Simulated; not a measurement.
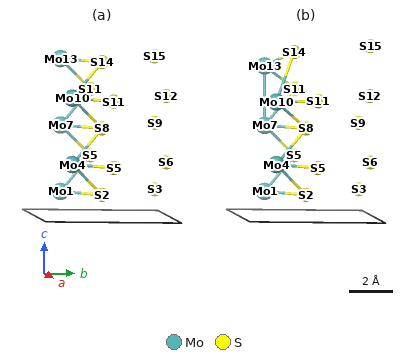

The structure of a slab of composition MoS2 (cut from the R-3m phase) before (left) and after (right) a constrained relaxation, at one scale.

A ball-and-stick model of the cell of the calculation, outlined in the plane, without the vacuum (origin shifted), seen slightly off an axis.

Case: clean slab, lower half held. The slab is the (1 1 0) face of MoS2. 6 atoms are held fixed.

All numbers below come from an electronic-structure code, DFT PBEsol, scalar-relativistic, plane waves, PAW.

The input:
```yaml
crystal:
  lattice:
    - [5.40470329, 0.0, 0.0]
    - [1.8015677633, 6.0860250644, 0.0]
    - [0.0, 0.0, 23.2408137987]
  atoms:
    - { symbol: Mo, position: [0.5, 0.0, 0.3657359021] }
    - { symbol: S, position: [0.7456433495, 0.2630699515, 0.3657359021] }
    - { symbol: S, position: [0.2543566505, 0.7369300485, 0.3657359021] }
    - { symbol: Mo, position: [0.0, 0.0, 0.432867951] }
    - { symbol: S, position: [0.2456433495, 0.2630699515, 0.432867951] }
    - { symbol: S, position: [0.7543566505, 0.7369300485, 0.432867951] }
    - { symbol: Mo, position: [0.5, 0.0, 0.5] }
    - { symbol: S, position: [0.7456433495, 0.2630699515, 0.5] }
    - { symbol: S, position: [0.2543566505, 0.7369300485, 0.5] }
    - { symbol: Mo, position: [0.0, 0.0, 0.567132049] }
    - { symbol: S, position: [0.2456433495, 0.2630699515, 0.567132049] }
    - { symbol: S, position: [0.7543566505, 0.7369300485, 0.567132049] }
    - { symbol: Mo, position: [0.5, 0.0, 0.6342640979] }
    - { symbol: S, position: [0.7456433495, 0.2630699515, 0.6342640979] }
    - { symbol: S, position: [0.2543566505, 0.7369300485, 0.6342640979] }
basis:
  ecutwfc: 420
kpoints:
  mp_grid: { grid: [6, 5, 1] }
hamiltonian:
  xc: pbesol
scf:
  occupations: { method: gaussian, width: 0.1 }
output:
  forces: true
  eigenvalues: true
  write_density: true
  write_potential: true
  elf: true
  volumetric_format: npy
relax:
  adjacent_minimum: "off"
  f_tol: 0.03
  max_steps: 70
  constraints: [{ sites: [0, 1, 2, 3, 4, 5] }]
efield:
  axis: 3
  dipole_correction: true
  ramp_width: 0.04
```

Command:
```bash
dft run input.yaml --threads 2 --pin off --max-ram 5120MiB --backend cpu --events-out ev --progress --plain --runs-dir out
```

> Summarise the run.

The largest moves, 0.73 Å, are those of S14 and S15. S15 goes at 50° to the normal (+c side). By element the largest moves are S 0.73 Å, Mo 0.34 Å. The cell doesn't change. Near-neighbour distances that change, for instance: S14–S15 3.674 → 2.838 Å, Mo7–Mo13 3.120 → 2.794 Å, Mo10–S14 2.410 → 2.634 Å, Mo13–S14 2.410 → 2.191 Å. Among the angles between lasting bonds that change: S14–Mo13–S15 180.0° → 136.1°, S14–Mo10–S15 99.3° → 65.2°, S8–Mo10–S15 180.0° → 157.4°. After 13 accepted moves (14 points after the start) the energy has fallen by 1.961 eV per cell of the calculation. Largest force component left free by the constraints: 5 eV/Å at the start, 0.0057 eV/Å at the end. The line search rejected the trial step at point 10 of the run, counted from 0.

Timing: a run of the PBEsol relaxation behind this (15 atoms in its input) took 5.2 min on 2 threads of AMD EPYC 9R45 (Zen 5), with a peak memory of 1.5 GiB. The host was shared, so the time is rough. The program was a development build.
